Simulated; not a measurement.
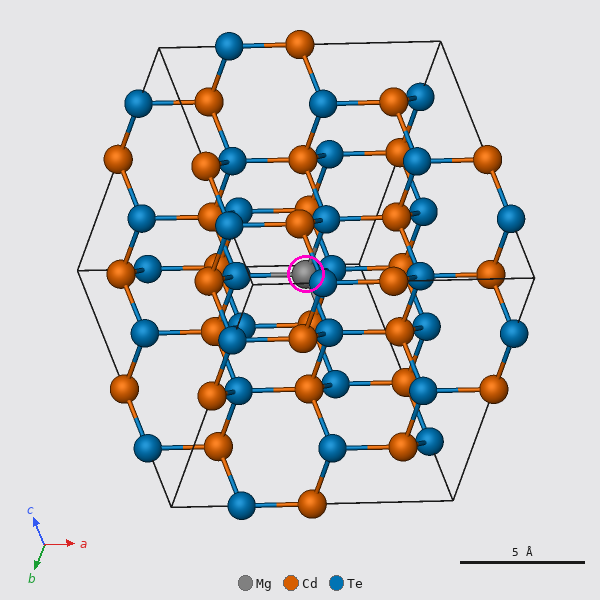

An orthographic ball-and-stick view of the structure, from a general direction. One supercell is outlined, and atoms on its boundary appear in each equivalent place. The host is CdTe, in a cell of 32 sites, and the cell is neutral. A ring marks the defect's site.

**What kind of defect was put in?**

Magnesium on a cadmium site (a substitutional impurity). It is bonded to four Te in a tetrahedral arrangement at about 2.8 Å.

The atoms were relaxed in the host's cell with DFT PBE, scalar-relativistic, plane waves, PAW.

Run time: the PBE relaxation behind this (32 atoms in its input) took 56 s of wall time on 8 threads of Arm Neoverse V2, with a peak memory of 3.8 GiB. The machine was shared, and the program was a development build.
